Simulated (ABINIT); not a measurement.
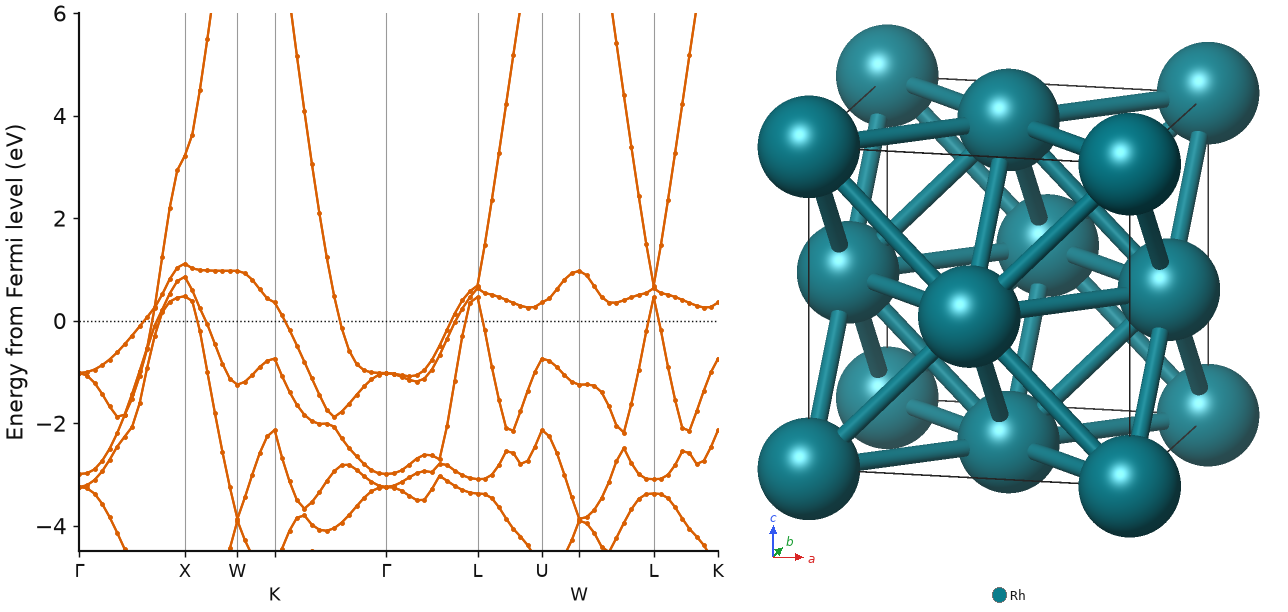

Band structure, beside the structure. Energies are counted from the Fermi level. The path runs straight from each named point to the next.

This input was run:

```
# Datasets: ground state, then fixed potential
ndtset 2

# Pseudopotentials
pp_dirpath "./"
pseudos "Rh.GGA_PBE-JTH.xml"

# Structure
acell 2.6839652093 2.6839652093 2.6839652093 Angstrom
rprim
     0.0000000000     0.7071067812     0.7071067812
     0.7071067812     0.0000000000     0.7071067812
     0.7071067812     0.7071067812     0.0000000000
ntypat 1
znucl 45
natom 1
typat 1
xred
     0.0000000000     0.0000000000     0.0000000000

# Plane-wave basis
ecut 16.0
pawecutdg 32.0
pawxcdev 0

# Exchange and correlation
ixc 11

# Bands and occupations
occopt 3
tsmear 0.05 eV

# Spin
nspinor 2
nspden 1
pawspnorb 1

# SCF cycle
nstep 100

# Output
iomode 3
prtwf 0
prteig 0
prtebands 0
enunit 1
prtden1 1

# Dataset 1
kptopt1 4
ngkpt1 12 12 12
nshiftk1 1
shiftk1 0.0 0.0 0.0
nband1 26
tolvrs1 1.0e-9

# Dataset 2: bands along G-X-W-K-G-L-U-W-L-K
iscf2 -2
getden2 1
nband2 38
nbdbuf2 8
tolwfr2 1.0e-11
kptopt2 -9
ndivsm2 5
prteig2 1
prtvol2 -3
kptbounds2
     0.0000000000     0.0000000000     0.0000000000
     0.5000000000     0.0000000000     0.5000000000
     0.5000000000     0.2500000000     0.7500000000
     0.3750000000     0.3750000000     0.7500000000
     0.0000000000     0.0000000000     0.0000000000
     0.5000000000     0.5000000000     0.5000000000
     0.6250000000     0.2500000000     0.6250000000
     0.5000000000     0.2500000000     0.7500000000
     0.5000000000     0.5000000000     0.5000000000
     0.3750000000     0.3750000000     0.7500000000
```

System: fcc Rh, space group Fm-3m, 1 atom in the primitive cell.

ABINIT; PBE, JTH PAW PBE v2.0, spin-orbit coupling, no magnetisation, 12×12×12 k mesh, 435 eV cutoff, Fermi-Dirac smearing of 0.05 eV.

Question: Does this material conduct, going by its bands?

Answer: A metal: 8 spinor bands cross the Fermi level along this path (the two partners of a degenerate pair count as two).

Question: Which levels at K lie nearest to the Fermi level?

Answer: At K the nearest levels lie 0.73 eV below and 0.36 eV above the Fermi level.

Question: On which lines of the path do bands cross the Fermi level?

Answer: Bands cross the Fermi level on Γ–X, X–W, K–Γ, Γ–L, L–U, W–L and L–K, and not on W–K and U–W.

The cell is at 7 GPa in this functional. Bands are joined in order of energy, so crossings between the computed points show as kinks or gaps.

Timing: the PBE band structure with spin-orbit coupling behind this took 82 s (wall time) on one thread of Arm Neoverse V1. The command was `abinit run.abi > log 2>&1`. The host was shared with other jobs.
